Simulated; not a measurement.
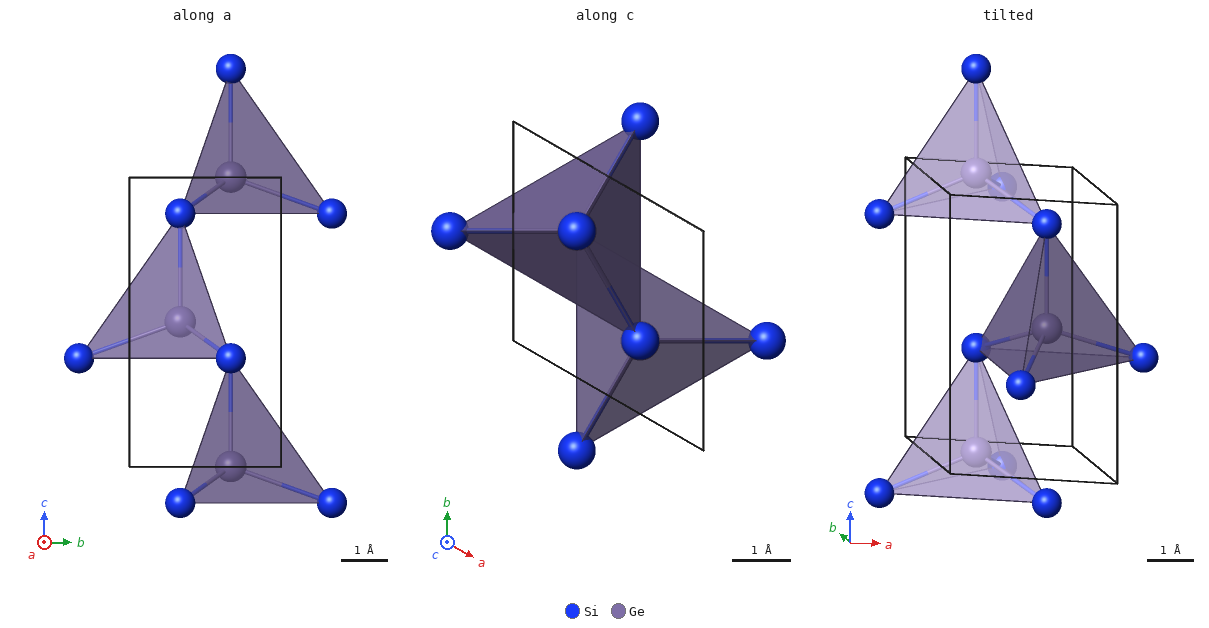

Drawn in the polyhedral manner and seen along the a axis, along the c axis and slightly off an axis. Lines trace the edges of the conventional unit cell. Some neighbours outside the box are added. Cell: a = 3.823 Å, b = 3.823 Å, c = 6.315 Å, α = 90.00°, β = 90.00°, γ = 120.00°.

It has the composition SiGe. The symmetry is that of P6_3mc (No. 186), on a primitive hexagonal lattice. This arrangement goes by the name wurtzite. There are 4 atoms in the cell: 2 Si, 2 Ge. The polyhedra are GeSi4 tetrahedra; they share corners. Si is coordinated by four Ge in a tetrahedral arrangement at about 2.3 Å. Around each Ge lie four Si in a tetrahedral arrangement at about 2.3 Å. The bonds build a three-dimensional framework.

The structure was taken from a structure listed in the Materials Project. Later steps of the study changed the cell or its atoms. It was run through an electronic-structure code as a DFT input.

At this level of theory the run's own cell isn't at rest (compressed, at 6 GPa), so its distances can differ from those at equilibrium, the more so the softer the solid.

Timing: the run behind this (4 atoms in its input, 2 SCF iterations) took 20 s of wall time on one thread of Arm Neoverse V2, with a peak memory of 0.37 GiB. The host was shared, so the time is rough. The program was a development build.
